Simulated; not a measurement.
System: AlGaP₂, space group P-4m2 (No. 115).

Input file:
```
crystal:
  lattice:
    - [3.8607848834, 0.0, 0.0]
    - [0.0, 3.8607848834, 0.0]
    - [0.0, 0.0, 5.4464833631]
  atoms:
    - { symbol: Al, position: [0.5, 0.5, 0.5] }
    - { symbol: Ga, position: [0.0, 0.0, 0.0] }
    - { symbol: P, position: [0.0, 0.5, 0.2497354895] }
    - { symbol: P, position: [0.5, 0.0, 0.7502645105] }
kpoints:
  mp_grid: { grid: [6, 6, 4] }
hamiltonian:
  xc: pbesol
scf:
  occupations: { method: fixed }
phonons:
  method: dfpt
  dielectric: true
  qpoints: [[0, 0, 0]]
  rigid_motions: translations
```

Command:
```bash
dft run input.yaml --threads 2 --pin off --max-ram 2211MiB --backend cpu --events-out ev --progress --plain --runs-dir out
```

How it was computed, with an electronic-structure code: perturbation theory at the zone centre of a relaxed insulator, optical modes (intensities summed over a level), dielectric tensors and Born charges, a negative frequency is imaginary, spin-unpolarised plane waves. Level: PBEsol.

periodic directions 3; potentials PAW; wave cutoff 420 eV; k mesh 6×6×4.

What does the calculation give for the infrared spectrum of the zone-centre phonons?

The strongest infrared line is at 433.9 cm⁻¹, followed by 429.1 (68 % of it), 345.7 (48 % of it) and 294.8 (11 % of it).

```
frequency (cm⁻¹)  degeneracy  infrared ((debye/Å)²/amu)
           117.2           2                      0.045
           294.8           1                       1.83
           345.7           2                       8.06
           353.9           1                          0
           429.1           1                       11.4
           433.9           2                       16.8
```

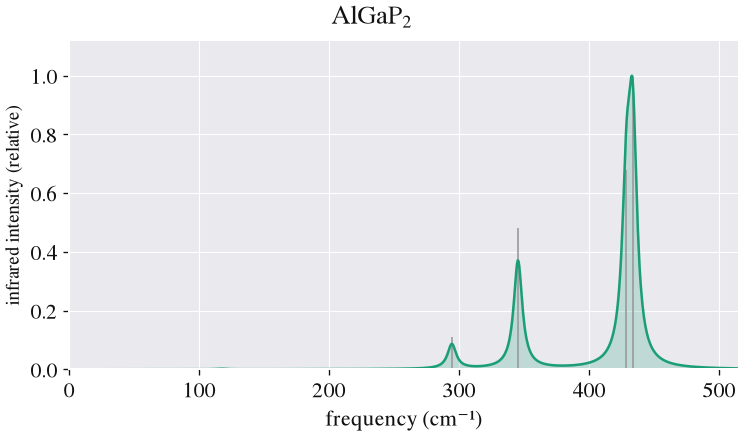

Lines are broadened by Lorentzians of 8 cm⁻¹ full width; the spectrum is scaled to its strongest line. These are zero-field (TO) frequencies; inactive modes don't show.

Limits of the calculation: response not fully shown to be converged on the k mesh.

Timing: the PBEsol phonon run behind this took 3.7 min of wall time on 2 threads of Intel Xeon Platinum 8488C (Sapphire Rapids), with a peak memory of 1.1 GiB. The host was shared with other jobs. The program was a development build.
